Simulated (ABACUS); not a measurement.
## Geometry relaxation, with input and output: P (part 2 of 2)

The same run, continued: P (Cmce, 4 atoms in the cell); Kohn-Sham DFT of a periodic cell, r2SCAN, SG15 ONCV 1.2 PBE, no spin polarisation (ABACUS 3.10.1); cutoff 938.79 eV, 5×5×4 k-mesh, fermi-dirac of 0.05 eV. The structure derives from a Materials Project entry.

Geometry of the input (Å; fractional positions):
```
1.6477  -5.4650  0.0000
1.6477  5.4650  0.0000
0.0000  0.0000  4.5436
P  0.9041  0.0959  0.5888
P  0.0959  0.9041  0.4112
P  0.5959  0.4041  0.0888
P  0.4041  0.5959  0.9112
```

Output, continued:
```
----------------------------------------------------------
 E_KohnSham     -52.7800807114       -718.1098385749
 E_Harris       -52.7799690402       -718.1083192103
 E_Fermi        0.5014397908         6.8224383585
----------------------------------------------------------

 PW ALGORITHM --------------- ION=   1  ELEC=   6--------------------------------

 Density error is 5.01653808922e-09
                          Error Threshold = 8.97662366338e-10
----------------------------------------------------------
     Energy           Rydberg                 eV
----------------------------------------------------------
 E_KohnSham     -52.7800807695       -718.1098393657
 E_KS(sigma->0) -52.7800766823       -718.1097837564
 E_Harris       -52.7801115772       -718.1102585251
 E_band         -0.6763087647        -9.2016528073
 E_one_elec     3.1515499292         42.8790365690
 E_Hartree      7.1396902710         97.1404696408
 E_xc           -13.4381228262       -182.8350408596
 E_Ewald        -49.6331899692       -675.2941934973
 E_entropy(-TS) -0.0000081744        -0.0001112186
 E_descf        0.0000000000         0.0000000000
 E_exx          0.0000000000         0.0000000000
 E_Fermi        0.5014581693         6.8226884107
----------------------------------------------------------

 charge density convergence is achieved
 final etot is -718.10983937 eV
 EFERMI = 6.8226884107 eV

 STATE ENERGY(eV) AND OCCUPATIONS    NSPIN == 1
 1/7 kpoint (Cartesian) = 0.0000 0.0000 0.0000 (5397 pws)
       1       -9.87247      0.0200000
       2       -6.97237      0.0200000
       3       -3.59512      0.0200000
       4      -0.336425      0.0200000
       5        1.44506      0.0200000
       6        1.63462      0.0200000
       7        2.38024      0.0200000
       8        3.82988      0.0200000
       9        3.97750      0.0200000
      10        5.43061      0.0200000
      11        7.44964    7.16802e-08
      12        7.89987    8.80528e-12
      13        8.71662    7.08766e-19
      14        9.60828    1.27562e-26

 2/7 kpoint (Cartesian) = 0.060149 -0.018244 0.0000 (5380 pws)
       1       -9.36932      0.0800000
       2       -6.48945      0.0800000
       3       -3.97239      0.0800000
       4      0.0981480      0.0800000
       5       0.191921      0.0800000
       6       0.831623      0.0800000
       7        1.99864      0.0800000
       8        3.01474      0.0800000
       9        3.99519      0.0800000
      10        5.49446      0.0800000
      11        7.75844    5.96055e-10
      12        8.19299    1.00187e-13
      13        10.0747    4.53569e-30
      14        10.3071    4.34552e-32

 3/7 kpoint (Cartesian) = 0.12030 -0.036489 0.0000 (5392 pws)
       1       -7.91248      0.0800000
       2       -5.76361      0.0800000
       3       -5.04710      0.0800000
       4       -2.69620      0.0800000
       5       0.562698      0.0800000
       6       0.972293      0.0800000
       7        2.79162      0.0800000
       8        3.22259      0.0800000
       9        3.79130      0.0800000
      10        4.54980      0.0800000
      11        7.37188    1.35796e-06
      12        7.87392    5.91796e-11
      13        8.09114    7.68149e-13
      14        9.35390    8.26565e-24

 4/7 kpoint (Cartesian) = 0.12030 0.0000 0.0000 (5372 pws)
       1       -7.95251      0.0400000
       2       -5.73296      0.0400000
       3       -4.93677      0.0400000
       4       -2.79191      0.0400000
       5       0.565618      0.0400000
       6       0.857402      0.0400000
       7        2.92260      0.0400000
       8        3.33221      0.0400000
       9        3.55481      0.0400000
      10        4.72242      0.0400000
      11        7.56892    1.31942e-08
      12        7.60562    6.33311e-09
      13        7.93336    9.01298e-12
      14        9.29388    1.37257e-23

 5/7 kpoint (Cartesian) = 0.18045 -0.018244 0.0000 (5389 pws)
       1       -7.84277      0.0800000
       2       -5.81071      0.0800000
       3       -5.22465      0.0800000
       4       -2.53629      0.0800000
       5       0.549281      0.0800000
       6        1.17254      0.0800000
       7        2.58471      0.0800000
       8        3.03037      0.0800000
       9        4.16561      0.0800000
      10        4.36807      0.0800000
      11        7.46193    2.24226e-07
      12        8.06299    1.34879e-12
      13        8.06592    1.27220e-12
      14        9.27642    3.89288e-23

 6/7 kpoint (Cartesian) = 0.060149 0.054733 0.0000 (5384 pws)
       1       -9.29626      0.0800000
       2       -6.67272      0.0800000
       3       -3.96004      0.0800000
       4       0.194641      0.0800000
       5       0.416814      0.0800000
       6       0.817884      0.0800000
       7        1.71565      0.0800000
       8        2.78444      0.0800000
       9        4.48429      0.0800000
      10        5.85838      0.0800000
      11        7.46025    2.31878e-07
      12        8.23324    4.47898e-14
      13        10.2847    6.80250e-32
      14        10.5768    1.97251e-34

[... levels at 1 further k points ...]

------------------------------------------------------------------------------------------
 TOTAL-FORCE (eV/Angstrom)
------------------------------------------------------------------------------------------
                        P1         0.0000000000         0.0092588102        -0.0022768714
                        P2         0.0000000000        -0.0092588102         0.0022768714
                        P3         0.0000000000        -0.0092588102        -0.0022768714
                        P4         0.0000000000         0.0092588102         0.0022768714
------------------------------------------------------------------------------------------

----------------------------------------------------------------
 TOTAL-STRESS (KBAR)
----------------------------------------------------------------
        -0.3180949088         0.0000000000         0.0000000000
        -0.0000000000         0.6011224781        -0.0000000000
         0.0000000000         0.0000000000        -0.6554338619
----------------------------------------------------------------
 TOTAL-PRESSURE: -0.124135 KBAR

 --------------------------------------------
 !FINAL_ETOT_IS -718.1098393656724284 eV
 --------------------------------------------
```

File opt.log:
```
      Step          Energy          fmax
FIRE:    0     -718.100670        0.250215
FIRE:    1     -718.103250        0.218808
FIRE:    2     -718.106425        0.162846
FIRE:    3     -718.107992        0.093377
FIRE:    4     -718.107584        0.122342
FIRE:    5     -718.107723        0.117361
FIRE:    6     -718.107973        0.107826
FIRE:    7     -718.108281        0.094194
FIRE:    8     -718.108582        0.077267
FIRE:    9     -718.108820        0.058402
FIRE:   10     -718.108958        0.043341
FIRE:   11     -718.109006        0.044703
FIRE:   12     -718.109003        0.044302
FIRE:   13     -718.109011        0.043589
FIRE:   14     -718.109026        0.042809
FIRE:   15     -718.109046        0.041762
FIRE:   16     -718.109071        0.040388
FIRE:   17     -718.109099        0.038727
FIRE:   18     -718.109129        0.036777
FIRE:   19     -718.109160        0.034567
FIRE:   20     -718.109192        0.031894
FIRE:   21     -718.109224        0.028739
FIRE:   22     -718.109256        0.032366
FIRE:   23     -718.109285        0.037046
FIRE:   24     -718.109312        0.040882
FIRE:   25     -718.109347        0.043724
FIRE:   26     -718.109389        0.044955
FIRE:   27     -718.109439        0.044101
FIRE:   28     -718.109503        0.040548
FIRE:   29     -718.109572        0.034375
FIRE:   30     -718.109635        0.026122
FIRE:   31     -718.109691        0.017395
FIRE:   32     -718.109742        0.016892
FIRE:   33     -718.109798        0.013274
FIRE:   34     -718.109839        0.009558
```

Standard output:
```
ABACUS v3.10.1

               Atomic-orbital Based Ab-initio Computation at UStc

 dft_functional readin is: MGGA_X_R2SCAN+MGGA_C_R2SCAN
 dft_functional in pseudopot file is: PBE
 Please make sure this is what you need
 UNIFORM GRID DIM        : 60 * 60 * 45
 UNIFORM GRID DIM(BIG)   : 60 * 60 * 45
func,idMGGA_X_R2SCAN 497
func,idMGGA_C_R2SCAN 498
 ---------------------------------------------------------
 Self-consistent calculations for electrons
 ---------------------------------------------------------
 SPIN    KPOINTS         PROCESSORS  THREADS
 1       27              4           4
 ---------------------------------------------------------
 Use plane wave basis
 ---------------------------------------------------------
 ELEMENT NATOM       XC
 P       4
 ---------------------------------------------------------
 Initial plane wave basis and FFT box
 ---------------------------------------------------------
 -------------------------------------------
 SELF-CONSISTENT :
 -------------------------------------------
 START CHARGE      : atomic
 ITER       ETOT/eV          EDIFF/eV         DRHO         DKIN
 DA1     -7.17868790e+02   0.00000000e+00   5.6823e-02   1.3700e-01
 DA2     -7.18095267e+02  -2.26477063e-01   5.8707e-03   1.0468e-03
 DA3     -7.18109650e+02  -1.43828577e-02   7.3336e-05   3.4311e-03
 DA4     -7.18109825e+02  -1.75072233e-04   1.5903e-06   6.9276e-04
 DA5     -7.18109839e+02  -1.38104931e-05   1.7953e-07   7.6488e-05
 DA6     -7.18109839e+02  -7.90785807e-07   5.0165e-09   8.1998e-05
----------------------------------------------------------------
 TOTAL-STRESS (KBAR)
----------------------------------------------------------------
        -0.3180949088         0.0000000000         0.0000000000
        -0.0000000000         0.6011224781        -0.0000000000
         0.0000000000         0.0000000000        -0.6554338619
----------------------------------------------------------------
 TOTAL-PRESSURE: -0.124135 KBAR
```

Trajectory as extended XYZ (Å, eV, eV/Å), 18 of the 35 frames kept, from step=0 to step=34:
```
4
Lattice="1.6477 -5.4650 0.0000 1.6477 5.4650 0.0000 0.0000 0.0000 4.5436" Properties=species:S:1:pos:R:3:forces:R:3 step=0 energy=-718.10067 pressure_GPa=1.38
P     1.6477   -4.4173    2.6754    0.0000   0.1002  -0.1901
P     1.6477    4.4173    1.8683    0.0000  -0.1002   0.1901
P     1.6477   -1.0477    0.4035    0.0000  -0.1002  -0.1901
P     1.6477    1.0477    4.1401    0.0000   0.1002   0.1901
4
Lattice="1.6507 -5.4699 0.0000 1.6507 5.4699 0.0000 0.0000 0.0000 4.5484" Properties=species:S:1:pos:R:3:forces:R:3 step=2 energy=-718.10643 pressure_GPa=0.71
P     1.6507   -4.4183    2.6730    0.0000   0.0611  -0.0564
P     1.6507    4.4183    1.8754    0.0000  -0.0611   0.0564
P     1.6507   -1.0515    0.3988    0.0000  -0.0611  -0.0564
P     1.6507    1.0515    4.1496    0.0000   0.0611   0.0564
4
Lattice="1.6566 -5.4787 0.0000 1.6566 5.4787 0.0000 0.0000 0.0000 4.5535" Properties=species:S:1:pos:R:3:forces:R:3 step=4 energy=-718.10758 pressure_GPa=-0.31
P     1.6566   -4.4202    2.6695    0.0000  -0.0286   0.0975
P     1.6566    4.4202    1.8840    0.0000   0.0286  -0.0975
P     1.6566   -1.0584    0.3927    0.0000   0.0286   0.0975
P     1.6566    1.0584    4.1608    0.0000  -0.0286  -0.0975
4
Lattice="1.6566 -5.4784 0.0000 1.6566 5.4784 0.0000 0.0000 0.0000 4.5525" Properties=species:S:1:pos:R:3:forces:R:3 step=6 energy=-718.10797 pressure_GPa=-0.26
P     1.6566   -4.4202    2.6696    0.0000  -0.0266   0.0790
P     1.6566    4.4202    1.8829    0.0000   0.0266  -0.0790
P     1.6566   -1.0582    0.3934    0.0000   0.0266   0.0790
P     1.6566    1.0582    4.1591    0.0000  -0.0266  -0.0790
4
Lattice="1.6568 -5.4779 0.0000 1.6568 5.4779 0.0000 0.0000 0.0000 4.5502" Properties=species:S:1:pos:R:3:forces:R:3 step=8 energy=-718.10858 pressure_GPa=-0.15
P     1.6568   -4.4203    2.6698    0.0000  -0.0228   0.0401
P     1.6568    4.4203    1.8804    0.0000   0.0228  -0.0401
P     1.6568   -1.0576    0.3947    0.0000   0.0228   0.0401
P     1.6568    1.0576    4.1556    0.0000  -0.0228  -0.0401
4
Lattice="1.6573 -5.4771 0.0000 1.6573 5.4771 0.0000 0.0000 0.0000 4.5470" Properties=species:S:1:pos:R:3:forces:R:3 step=10 energy=-718.10896 pressure_GPa=-0.01
P     1.6573   -4.4204    2.6697    0.0000  -0.0129  -0.0071
P     1.6573    4.4204    1.8773    0.0000   0.0129   0.0071
P     1.6573   -1.0567    0.3962    0.0000   0.0129  -0.0071
P     1.6573    1.0567    4.1508    0.0000  -0.0129   0.0071
4
Lattice="1.6581 -5.4762 0.0000 1.6581 5.4762 0.0000 0.0000 0.0000 4.5433" Properties=species:S:1:pos:R:3:forces:R:3 step=12 energy=-718.10900 pressure_GPa=0.11
P     1.6581   -4.4206    2.6688    0.0000  -0.0007  -0.0443
P     1.6581    4.4206    1.8744    0.0000   0.0007   0.0443
P     1.6581   -1.0556    0.3972    0.0000   0.0007  -0.0443
P     1.6581    1.0556    4.1460    0.0000  -0.0007   0.0443
4
Lattice="1.6581 -5.4762 0.0000 1.6581 5.4762 0.0000 0.0000 0.0000 4.5432" Properties=species:S:1:pos:R:3:forces:R:3 step=14 energy=-718.10903 pressure_GPa=0.11
P     1.6581   -4.4206    2.6687    0.0000  -0.0009  -0.0420
P     1.6581    4.4206    1.8745    0.0000   0.0009   0.0420
P     1.6581   -1.0556    0.3971    0.0000   0.0009  -0.0420
P     1.6581    1.0556    4.1461    0.0000  -0.0009   0.0420
4
Lattice="1.6582 -5.4763 0.0000 1.6582 5.4763 0.0000 0.0000 0.0000 4.5432" Properties=species:S:1:pos:R:3:forces:R:3 step=16 energy=-718.10907 pressure_GPa=0.09
P     1.6582   -4.4207    2.6685    0.0000   0.0000  -0.0366
P     1.6582    4.4207    1.8747    0.0000   0.0000   0.0366
P     1.6582   -1.0556    0.3969    0.0000   0.0000  -0.0366
P     1.6582    1.0556    4.1463    0.0000   0.0000   0.0366
4
Lattice="1.6583 -5.4763 0.0000 1.6583 5.4763 0.0000 0.0000 0.0000 4.5431" Properties=species:S:1:pos:R:3:forces:R:3 step=18 energy=-718.10913 pressure_GPa=0.07
P     1.6583   -4.4207    2.6681    0.0000   0.0009  -0.0288
P     1.6583    4.4207    1.8750    0.0000  -0.0009   0.0288
P     1.6583   -1.0556    0.3965    0.0000  -0.0009  -0.0288
P     1.6583    1.0556    4.1466    0.0000   0.0009   0.0288
4
Lattice="1.6585 -5.4765 0.0000 1.6585 5.4765 0.0000 0.0000 0.0000 4.5429" Properties=species:S:1:pos:R:3:forces:R:3 step=20 energy=-718.10919 pressure_GPa=0.04
P     1.6585   -4.4208    2.6675    0.0000   0.0022  -0.0187
P     1.6585    4.4208    1.8754    0.0000  -0.0022   0.0187
P     1.6585   -1.0556    0.3961    0.0000  -0.0022  -0.0187
P     1.6585    1.0556    4.1468    0.0000   0.0022   0.0187
4
Lattice="1.6589 -5.4767 0.0000 1.6589 5.4767 0.0000 0.0000 0.0000 4.5425" Properties=species:S:1:pos:R:3:forces:R:3 step=22 energy=-718.10926 pressure_GPa=0.01
P     1.6589   -4.4210    2.6667    0.0000   0.0038  -0.0058
P     1.6589    4.4210    1.8758    0.0000  -0.0038   0.0058
P     1.6589   -1.0557    0.3955    0.0000  -0.0038  -0.0058
P     1.6589    1.0557    4.1470    0.0000   0.0038   0.0058
4
Lattice="1.6593 -5.4771 0.0000 1.6593 5.4771 0.0000 0.0000 0.0000 4.5415" Properties=species:S:1:pos:R:3:forces:R:3 step=24 energy=-718.10931 pressure_GPa=-0.04
P     1.6593   -4.4213    2.6655    0.0000   0.0043   0.0069
P     1.6593    4.4213    1.8760    0.0000  -0.0043  -0.0069
P     1.6593   -1.0559    0.3947    0.0000  -0.0043   0.0069
P     1.6593    1.0559    4.1468    0.0000   0.0043  -0.0069
4
Lattice="1.6599 -5.4778 0.0000 1.6599 5.4778 0.0000 0.0000 0.0000 4.5397" Properties=species:S:1:pos:R:3:forces:R:3 step=26 energy=-718.10939 pressure_GPa=-0.08
P     1.6599   -4.4216    2.6639    0.0000   0.0025   0.0134
P     1.6599    4.4216    1.8758    0.0000  -0.0025  -0.0134
P     1.6599   -1.0562    0.3940    0.0000  -0.0025   0.0134
P     1.6599    1.0562    4.1457    0.0000   0.0025  -0.0134
4
Lattice="1.6606 -5.4787 0.0000 1.6606 5.4787 0.0000 0.0000 0.0000 4.5367" Properties=species:S:1:pos:R:3:forces:R:3 step=28 energy=-718.10950 pressure_GPa=-0.10
P     1.6606   -4.4221    2.6619    0.0000  -0.0022   0.0086
P     1.6606    4.4221    1.8748    0.0000   0.0022  -0.0086
P     1.6606   -1.0566    0.3936    0.0000   0.0022   0.0086
P     1.6606    1.0566    4.1431    0.0000  -0.0022  -0.0086
4
Lattice="1.6613 -5.4796 0.0000 1.6613 5.4796 0.0000 0.0000 0.0000 4.5321" Properties=species:S:1:pos:R:3:forces:R:3 step=30 energy=-718.10963 pressure_GPa=-0.08
P     1.6613   -4.4227    2.6593    0.0000  -0.0049  -0.0069
P     1.6613    4.4227    1.8728    0.0000   0.0049   0.0069
P     1.6613   -1.0569    0.3932    0.0000   0.0049  -0.0069
P     1.6613    1.0569    4.1388    0.0000  -0.0049   0.0069
4
Lattice="1.6619 -5.4803 0.0000 1.6619 5.4803 0.0000 0.0000 0.0000 4.5257" Properties=species:S:1:pos:R:3:forces:R:3 step=32 energy=-718.10974 pressure_GPa=-0.03
P     1.6619   -4.4234    2.6552    0.0000  -0.0011  -0.0169
P     1.6619    4.4234    1.8706    0.0000   0.0011   0.0169
P     1.6619   -1.0569    0.3923    0.0000   0.0011  -0.0169
P     1.6619    1.0569    4.1334    0.0000  -0.0011   0.0169
4
Lattice="1.6626 -5.4811 0.0000 1.6626 5.4811 0.0000 0.0000 0.0000 4.5183" Properties=species:S:1:pos:R:3:forces:R:3 step=34 energy=-718.10984 pressure_GPa=-0.01
P     1.6626   -4.4242    2.6493    0.0000   0.0093  -0.0023
P     1.6626    4.4242    1.8691    0.0000  -0.0093   0.0023
P     1.6626   -1.0569    0.3901    0.0000  -0.0093  -0.0023
P     1.6626    1.0569    4.1282    0.0000   0.0093   0.0023
```

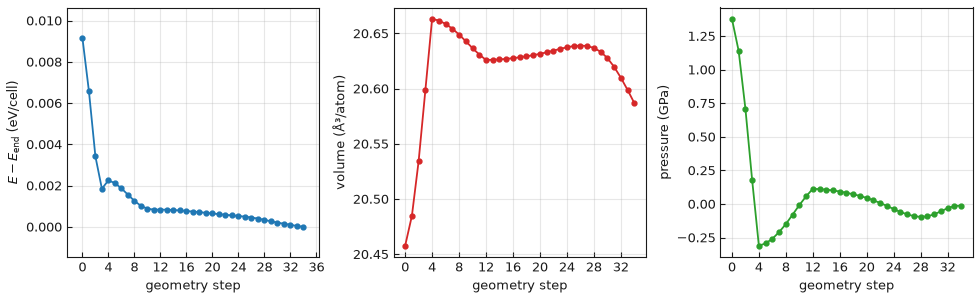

Progress of the relaxation, step by step (steps are counted from 0).

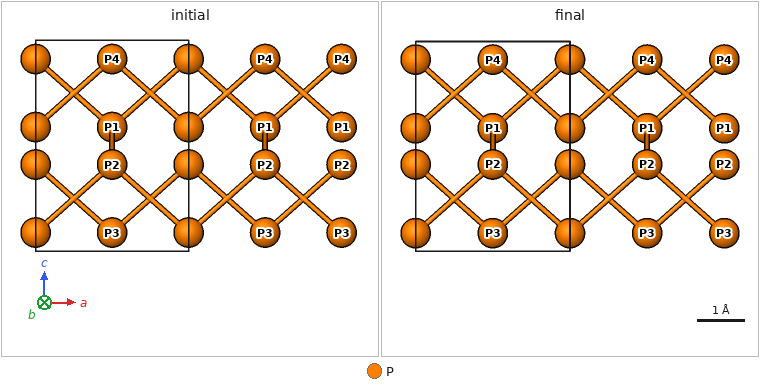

Before (left) and after (right) the relaxation, at one scale (ball-and-stick view of the cell 2 times as large as that of the calculation, set on its symmetry axes, repeated 2 × 1 × 1, along the b axis). The energy falls by 9.2 meV per cell of the calculation in 34 geometry steps. Largest force component: 0.19 eV/Å at the start, 0.0093 eV/Å at the end. The pressure goes from 1.38 to −0.01 GPa. The largest moves relative to the cell, 0.013 Å, are those of P1, P2, P3 and P4. Cell: a 3.295 → 3.325 Å (+0.9 %), b 10.930 → 10.962 Å (+0.3 %), c 4.544 → 4.518 Å (−0.6 %). Volume +0.6 %. Distances before and after: P1–P4 2.205 → 2.225 Å, P1–P2 2.246 → 2.253 Å. The space group stays Cmce (No. 64). (Atoms are counted from 1 in the order of the input.)
